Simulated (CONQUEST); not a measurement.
# Si2W (I4/mmm) in CONQUEST: equation of state, part 2 of 2

CONQUEST 1.3. The steps go on from the part before.

### 3 Equation of state, PBE, 12.94 Å³/atom (volume scaled by 0.96)

Input file Conquest_input:

```
IO.Title Si2W
IO.Coordinates coords.dat
IO.FractionalAtomicCoords T
IO.Iprint 2
IO.Iprint_init 1
General.NumberOfSpecies 2
General.PseudopotentialType hamann
AtomMove.TypeOfRun static
AtomMove.FullStress T
Grid.PointsAlongX 32
Grid.PointsAlongY 32
Grid.PointsAlongZ 80
DM.SolutionMethod diagon
Diag.MPMesh T
Diag.GammaCentred T
Diag.MPMeshX 8
Diag.MPMeshY 8
Diag.MPMeshZ 4
Diag.kT 0.00183747
minE.SCTolerance 1e-6
SC.MaxIters 100
IO.AtomChargeOutput T
%block ChemicalSpeciesLabel
1 183.850 W
2 28.090 Si
%endblock
```

Input file coords.dat:

```
    5.9911214627     0.0000000000     0.0000000000
    0.0000000000     5.9911214627     0.0000000000
    0.0000000000     0.0000000000    14.5963911695
6
  0.0000000000   0.0000000000   0.0000000000 1 T T T
  0.5000000000   0.5000000000   0.5000000000 1 T T T
  0.0000000000   0.0000000000   0.6653000000 2 T T T
  0.5000000000   0.5000000000   0.1653000000 2 T T T
  0.0000000000   0.0000000000   0.3347000000 2 T T T
  0.5000000000   0.5000000000   0.8347000000 2 T T T
```

Potentials or basis: PseudoDojo NC PBE, DZP, grid of 32 × 32 × 80 points.

Run with:

```console
$ OMP_NUM_THREADS=1 Conquest
```

Standard output:

```text
Simulation cell dimensions:     5.9911 a0 x     5.9911 a0 x    14.5964 a0

      Atomic coordinates (a0)
         Atom         X         Y         Z  Species
            1    0.0000    0.0000    0.0000        1
            2    2.9956    2.9956    7.2982        1
            3    0.0000    0.0000    9.7110        2
            4    2.9956    2.9956    2.4128        2
            5    0.0000    0.0000    4.8854        2
            6    2.9956    2.9956   12.1836        2

         Monkhorst-Pack mesh:   8 x   8 x   4 gamma-centred
        This calculation includes non-local pseudopotentials,
         with a maximum core radius of      7.96707561

    Job title: Si2W
    Job to be run: static calculation

[... 5 lines left out ...]
      Using Fermi-Dirac smearing

    Integration grid size:     32 x   32 x   80

    Integration grid spacing:  0.187 a0 x 0.187 a0 x 0.182 a0

    Number of species:  2
    --------------------------------------------------------
    |   #  mass (au)  Charge (e)  SF Rad (a0)  NSF  Label  |
    --------------------------------------------------------
    |   1    183.850      14.000        8.238   19  W      |
    |   2     28.090       4.000        7.489   13  Si     |
    --------------------------------------------------------
          SCF tolerance:                 0.00000100
          SCF iterations:               100

    The functional used will be GGA PBE96

           radial cut-off to be used is taken to be max PAO cut-off radius for this species:    7.967076

           greatest ang. mom. for making density from PAOs:  2

           radial cut-off to be used is taken to be max PAO cut-off radius for this species:    7.120431

           greatest ang. mom. for making density from PAOs:  2
    Minimum blocs/proc is     1280. Maximum blocs/proc is     1280
    set_atom_dens: In set_atomic_density, electrons :      44.000000000000
 matrix_size & matrix_size_padH =           90          90

    Screened ion int: energy:    -115.796394800053 Ha

    new_SC_potl: Starting.  Tolerance:  0.10000E-05

    PulayMixSC: Starting Pulay mixing, A_up =  0.500 A_dn =  0.500
    PulayMixSC: Spin non-polarised calculation.
          Harris-Foulkes Energy            :      -168.654413720841120 Ha
          GroundState Energy (E-(1/2)TS)   :      -168.654469606158472 Ha
          Free Energy (E-TS)               :      -168.654525491475852 Ha
          DFT Total Energy                 :      -168.644155668009006 Ha
          Total number of electrons        :        44.000000000001073
    PulayMixSC: Pulay iteration     1 residual:              0.19877E-02
          Harris-Foulkes Energy            :      -168.647630969601551 Ha
          GroundState Energy (E-(1/2)TS)   :      -168.647685973155291 Ha
          Free Energy (E-TS)               :      -168.647740976709002 Ha
          DFT Total Energy                 :      -168.646262620494525 Ha
          Total number of electrons        :        44.000010480940681
    PulayMixSC: Pulay iteration     2 residual:              0.91920E-03
          Harris-Foulkes Energy            :      -168.646539809390248 Ha
          GroundState Energy (E-(1/2)TS)   :      -168.646596329903730 Ha
          Free Energy (E-TS)               :      -168.646652850417212 Ha
          DFT Total Energy                 :      -168.646413857281914 Ha
          Total number of electrons        :        44.000019400296281
    PulayMixSC: Pulay iteration     3 residual:              0.13948E-03
          Harris-Foulkes Energy            :      -168.646539423151722 Ha
          GroundState Energy (E-(1/2)TS)   :      -168.646595500598238 Ha
          Free Energy (E-TS)               :      -168.646651578044782 Ha
          DFT Total Energy                 :      -168.646399088614089 Ha
          Total number of electrons        :        44.000021817833989
    PulayMixSC: Pulay iteration     4 residual:              0.91842E-04
          Harris-Foulkes Energy            :      -168.646501204070347 Ha
          GroundState Energy (E-(1/2)TS)   :      -168.646557469133029 Ha
          Free Energy (E-TS)               :      -168.646613734195711 Ha
          DFT Total Energy                 :      -168.646500214459309 Ha
          Total number of electrons        :        44.000021804133404
    PulayMixSC: Pulay iteration     5 residual:              0.15888E-04
          Harris-Foulkes Energy            :      -168.646500419338025 Ha
          GroundState Energy (E-(1/2)TS)   :      -168.646556641115694 Ha
          Free Energy (E-TS)               :      -168.646612862893335 Ha
          DFT Total Energy                 :      -168.646500417445964 Ha
          Total number of electrons        :        44.000022885695003
    PulayMixSC: Pulay iteration     6 residual:              0.12069E-05
          Harris-Foulkes Energy            :      -168.646499934962520 Ha
          GroundState Energy (E-(1/2)TS)   :      -168.646556162276880 Ha
          Free Energy (E-TS)               :      -168.646612389591269 Ha
          DFT Total Energy                 :      -168.646499934405682 Ha
          Total number of electrons        :        44.000022568911504
    PulayMixSC: Pulay iteration     7 residual:              0.49755E-06
    PulayMixSC: Reached SCF tolerance of  0.49755E-06 after      7 iterations
      | Number of electrons      =        44.000023
      |* band energy as 2Tr[K.H] =       -43.287893284546925 Ha
      |  screened ion-ion energy =      -115.796394800053207 Ha
      |  Ha correction           =         0.309868507125171 Ha
      |  XC correction           =        -9.872079548165011 Ha
      | GS Energy as E-(1/2)TS   =      -168.646556162276880 Ha
      | Free Energy as E-TS      =      -168.646612389591269 Ha
      |* Harris-Foulkes energy   =      -168.646499934962520 Ha
      |* DFT total energy        =      -168.646499934405682 Ha
      |  estimated accuracy      =        -0.000000000556838 Ha

    force: Forces on atoms (Ha/a0)
    force:  Atom   X              Y              Z
    force:     1   0.0000000000  -0.0000000000   0.0000000000
    force:     2  -0.0000000000   0.0000000000  -0.0000000000
    force:     3  -0.0000000000  -0.0000000000   0.0035246946
    force:     4   0.0000000000  -0.0000000000   0.0035246946
    force:     5   0.0000000000   0.0000000000  -0.0035246946
    force:     6   0.0000000000   0.0000000000  -0.0035246946

    force: Maximum force :        0.00352469(Ha/a0) on atom         5 in z direction
    force: Force Residual:        0.00287790 Ha/a0
    force: Total stress:        -17.02612224     0.00000000     0.00000000 GPa
                             0.00000000   -17.02612224     0.00000000
                             0.00000000     0.00000000   -18.72563852
    force: Average pressure:     17.59262766 GPa

    force: Finished force
    get_E_and_F: Change in energy during last step of electronic optimisation:  0.48438E-06

    BIBLIOGRAPHY: Please consider citing the following references in the conquest.bib file

    CONQUEST:         Bowler2002pt, Miyazaki2004, Nakata2020
    Basis:            Bowler2019
    DM:               Bowler:2006xr
    Pseudopotentials: Hamann2013, Bowler2019
    XC functional:    Perdew1996
```

Run time: 1.8 min. Hardware: 1 thread of Intel Xeon 6975P-C (Granite Rapids), shared host; peak memory 1.1 GiB.

Results:

* Free energy: -4589.1081 eV
* Pressure: 17.6 GPa
* Largest force: 0.181 eV/Å
* Band gap on the k mesh: none (metal or under the smearing width)
* Mulliken charges: W +0.43; Si -0.21 e

Caveat: Mulliken charges move with the basis; the basis of atomic orbitals isn't converged, which shifts pressures, moduli and gaps.

### 4 Equation of state, PBE, 13.21 Å³/atom (volume scaled by 0.98)

Conquest_input is that of step 3.

coords.dat, as its differences from that of step 3:

```diff
@@ -1,4 +1,4 @@
-    5.9911214627     0.0000000000     0.0000000000
-    0.0000000000     5.9911214627     0.0000000000
-    0.0000000000     0.0000000000    14.5963911695
+    6.0324408475     0.0000000000     0.0000000000
+    0.0000000000     6.0324408475     0.0000000000
+    0.0000000000     0.0000000000    14.6970591174
 6
```

Run with:

```console
$ OMP_NUM_THREADS=1 Conquest
```

Wall time 1.8 min (1 thread of Intel Xeon 6975P-C (Granite Rapids), shared host); peak memory 1.1 GiB.

The run converged. Its results:

```
Free energy            : -4589.2578 eV
Pressure               : 11.9 GPa
Largest force          : 0.130 eV/Å
Band gap on the k mesh : none (metal or under the smearing width)
Mulliken charges       : W +0.34; Si -0.17 e
```

Caveat: Mulliken charges move with the basis; the basis of atomic orbitals isn't converged, which shifts pressures, moduli and gaps.

### 5 Equation of state, PBE, 13.48 Å³/atom

Conquest_input is that of step 4.

coords.dat, as its differences from that of step 4:

```diff
@@ -1,4 +1,4 @@
-    6.0324408475     0.0000000000     0.0000000000
-    0.0000000000     6.0324408475     0.0000000000
-    0.0000000000     0.0000000000    14.6970591174
+    6.0732018193     0.0000000000     0.0000000000
+    0.0000000000     6.0732018193     0.0000000000
+    0.0000000000     0.0000000000    14.7963665832
 6
```

Run with:

```console
$ OMP_NUM_THREADS=1 Conquest
```

Wall time 1.7 min (1 thread of Intel Xeon 6975P-C (Granite Rapids), shared host); peak memory 1.1 GiB.

The run converged. Its results:

| Property | Result |
| --- | --- |
| Free energy | -4589.3526 eV |
| Pressure | 6.9 GPa |
| Largest force | 0.079 eV/Å |
| Band gap on the k mesh | none (metal or under the smearing width) |
| Mulliken charges | W +0.26; Si -0.13 e |

Caveat: Mulliken charges move with the basis; the basis of atomic orbitals isn't converged, which shifts pressures, moduli and gaps.

### 6 Equation of state, PBE, 13.75 Å³/atom (volume scaled by 1.02)

Conquest_input is that of step 5.

coords.dat, as its differences from that of step 5:

```diff
@@ -1,4 +1,4 @@
-    6.0732018193     0.0000000000     0.0000000000
-    0.0000000000     6.0732018193     0.0000000000
-    0.0000000000     0.0000000000    14.7963665832
+    6.1134228711     0.0000000000     0.0000000000
+    0.0000000000     6.1134228711     0.0000000000
+    0.0000000000     0.0000000000    14.8943586217
 6
```

Potentials or basis: PseudoDojo NC PBE, DZP, grid of 32 × 32 × 80 points.

Run with:

```console
$ OMP_NUM_THREADS=1 Conquest
```

It took 1.7 min on 1 thread of Intel Xeon 6975P-C (Granite Rapids), shared host; peak memory 1.1 GiB.

The run converged. Its results:

```yaml
Free_energy: -4589.3998 eV
Pressure: 2.5 GPa
Largest_force: 0.026 eV/Å
Band_gap_on_the_k_mesh: none (metal or under the smearing width)
Mulliken_charges: W +0.20; Si -0.10 e
```

Caveat: Mulliken charges move with the basis; the basis of atomic orbitals isn't converged, which shifts pressures, moduli and gaps.

### 7 Equation of state, PBE, 14.02 Å³/atom (volume scaled by 1.04)

Conquest_input is that of step 6.

coords.dat, as its differences from that of step 6:

```diff
@@ -1,4 +1,4 @@
-    6.1134228711     0.0000000000     0.0000000000
-    0.0000000000     6.1134228711     0.0000000000
-    0.0000000000     0.0000000000    14.8943586217
+    6.1531215345     0.0000000000     0.0000000000
+    0.0000000000     6.1531215345     0.0000000000
+    0.0000000000     0.0000000000    14.9910779462
 6
```

Run with:

```console
$ OMP_NUM_THREADS=1 Conquest
```

Run time: 1.7 min. Hardware: 1 thread of Intel Xeon 6975P-C (Granite Rapids), shared host; peak memory 1.1 GiB.

It converged, with:

| Quantity | Value |
| --- | --- |
| Free energy | -4589.4027 eV |
| Pressure | -1.8 GPa |
| Largest force | 0.024 eV/Å |
| Band gap on the k mesh | none (metal or under the smearing width) |
| Mulliken charges | W +0.15; Si -0.07 e |

Caveat: Mulliken charges move with the basis; the basis of atomic orbitals isn't converged, which shifts pressures, moduli and gaps.

### 8 Equation of state, PBE, 14.29 Å³/atom (volume scaled by 1.06)

Conquest_input is that of step 7.

coords.dat, as its differences from that of step 7:

```diff
@@ -1,4 +1,4 @@
-    6.1531215345     0.0000000000     0.0000000000
-    0.0000000000     6.1531215345     0.0000000000
-    0.0000000000     0.0000000000    14.9910779462
+    6.1923144481     0.0000000000     0.0000000000
+    0.0000000000     6.1923144481     0.0000000000
+    0.0000000000     0.0000000000    15.0865650935
 6
```

Run with:

```console
$ OMP_NUM_THREADS=1 Conquest
```

Run time: 99 s. Hardware: 1 thread of Intel Xeon 6975P-C (Granite Rapids), shared host; peak memory 1 GiB.

It converged, with:

| Property | Result |
| --- | --- |
| Free energy | -4589.3655 eV |
| Pressure | -5.5 GPa |
| Largest force | 0.065 eV/Å |
| Band gap on the k mesh | none (metal or under the smearing width) |
| Mulliken charges | W +0.11; Si -0.06 e |

Caveat: Mulliken charges move with the basis; the basis of atomic orbitals isn't converged, which shifts pressures, moduli and gaps.

### 9 Equation of state, PBE

Potentials or basis: PseudoDojo NC PBE, DZP, grid of 32 × 32 × 80 points.

No new run: the results of the series are fitted here.

Results:

* Equilibrium volume: 13.90 Å³/atom
* Bulk modulus at fixed shape and positions: 214 GPa
* Pressure derivative of the bulk modulus: 3.6

Energy against volume, from the lowest point:
| volume (Å³/atom) | energy (meV/atom) |
| --- | --- |
| 12.670 | 83.35 |
| 12.939 | 49.10 |
| 13.209 | 24.16 |
| 13.479 | 8.36 |
| 13.748 | 0.48 |
| 14.018 | 0.00 |
| 14.287 | 6.20 |

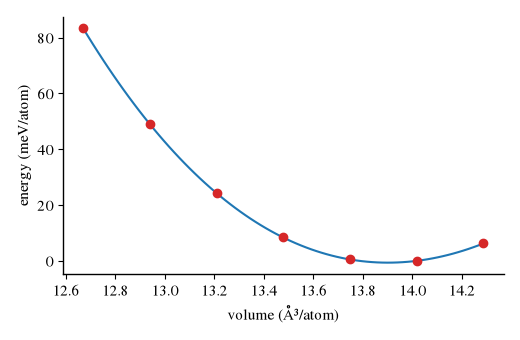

The points and the Birch-Murnaghan fit.

Caveat: the DZP basis gives volumes some 2 % larger than converged bases do, and moduli off by several per cent; the cell was scaled at fixed shape and fractional positions, which overstates the stiffness of a crystal with free parameters, most of all of layers and chains; the basis of atomic orbitals isn't converged, which shifts pressures, moduli and gaps. The run has no spin-orbit coupling, so splittings on W are missing.
